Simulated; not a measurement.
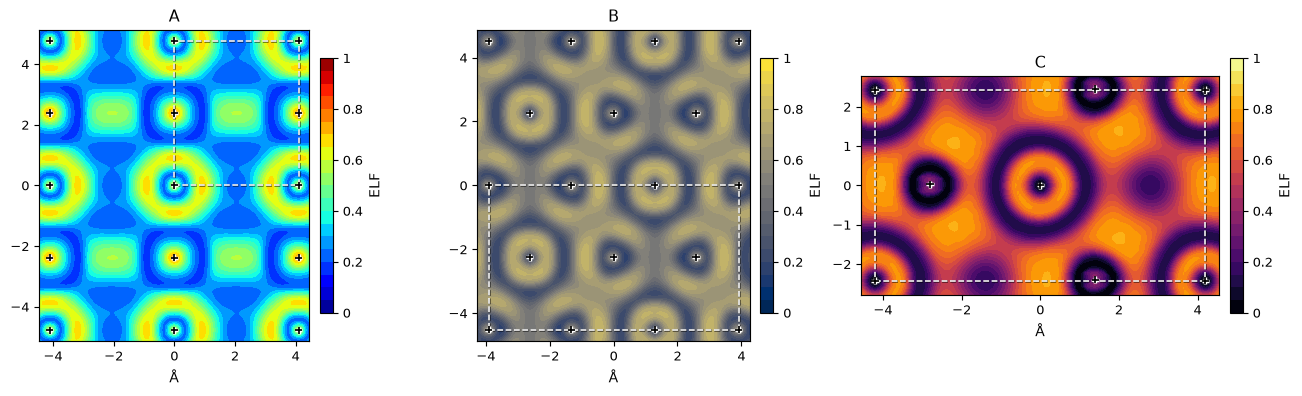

The ELF of 3 systems, each on a plane through atoms (crosses mark nuclei in the plane).

The calculation used DFT PBEsol, scalar-relativistic, plane waves, PAW.

System 1: Si2Mo, the (110) plane of the conventional cell. Space group I4/mmm; computed without spin polarisation.

```cif
data_structure
_symmetry_space_group_name_H-M 'P 1'
_symmetry_Int_Tables_number 1
_cell_length_a 3.1901
_cell_length_b 3.1901
_cell_length_c 7.8214
_cell_angle_alpha 90.000
_cell_angle_beta 90.000
_cell_angle_gamma 90.000
_cell_volume 79.59
loop_
_atom_site_label
_atom_site_type_symbol
_atom_site_fract_x
_atom_site_fract_y
_atom_site_fract_z
_atom_site_occupancy
Si1 Si 0.00000 0.00000 0.33506 1
Si2 Si 0.50000 0.50000 0.83506 1
Si3 Si 0.00000 0.00000 0.66494 1
Si4 Si 0.50000 0.50000 0.16494 1
Mo1 Mo 0.00000 0.00000 0.00000 1
Mo2 Mo 0.50000 0.50000 0.50000 1
```

System 2: SiNi2, the (100) plane of the conventional cell. Space group P6₃/mmc; changed on purpose from its base cell (biaxial strain in the a-b plane, c and atoms relaxed: +6.0 %); computed pressure about −16 GPa in this cell; computed without spin polarisation.

```xyz
6
Lattice="4.1006 0.0000 0.0000 -2.0503 3.5512 0.0000 0.0000 0.0000 4.7712" Properties=species:S:1:pos:R:3 pbc="T T T"
Si    0.0000    2.3675    3.5784
Si    2.0503    1.1837    1.1928
Ni    0.0000    0.0000    0.0000
Ni    0.0000    0.0000    2.3856
Ni    0.0000    2.3675    1.1928
Ni    2.0503    1.1837    3.5784
```

System 3: Sc2Al, the (100) plane of the conventional cell. Space group Ama2; a structure from a database of computed crystals, not necessarily the ambient phase; changed on purpose from its base cell (all Sc atoms moved +0.025 Å, as atom 1 towards its neighbour atom 1 (Sc) at 4.851 A).

```
CELL_PARAMETERS angstrom
0.00000 0.00000 6.08545
7.27635 -4.20100 0.00000
2.42545 4.20100 0.00000
ATOMIC_POSITIONS crystal
Sc 0.00000 0.50000 0.49485
Sc 0.00000 0.00000 0.99485
Sc 0.50000 0.50000 0.49485
Sc 0.50000 0.00000 0.99485
Sc 0.75000 0.83333 0.49485
Sc 0.75000 0.33333 0.99485
Sc 0.25000 0.16667 0.49485
Sc 0.25000 0.66667 0.99485
Al 0.25000 0.33333 0.00000
Al 0.25000 0.83333 0.50000
Al 0.75000 0.66667 0.00000
Al 0.75000 0.16667 0.50000
```

**Match each panel to its system.**

Panel A is system 2, SiNi2: the plane holds Si and Ni. Si–Ni (2.39 Å): the ELF peaks at about 0.65 in the valence shell of Si, 0.9 Å from its nucleus, and is about 0.45 at the midpoint. Panel B is system 1, Si2Mo: the plane holds Si and Mo. Si–Mo (2.60 Å): the ELF peaks at about 0.70 in the valence shell of Si, 0.9 Å from its nucleus, and is about 0.40 at the midpoint. Panel C is system 3, Sc2Al: the plane holds Sc and Al. Sc–Al (2.78 Å): the ELF peaks at about 0.60 in the valence shell of Al, 1.0 Å from its nucleus, and is about 0.30 at the midpoint.

Wall-clock times: PBEsol single point (6 atoms), 1.7 min; PBEsol cell relaxation (2 runs, 3 to 6 atoms), 1.7 to 3.2 min each. They ran on one thread of Arm Neoverse N1 or Arm Neoverse V2. Launch command: `dft run input.yaml --threads 1 --pin off --max-ram 2560MiB --backend cpu --events-out ev --progress --plain --runs-dir out`. This isn't a like-for-like benchmark. The hosts were shared, and the program was a development build.
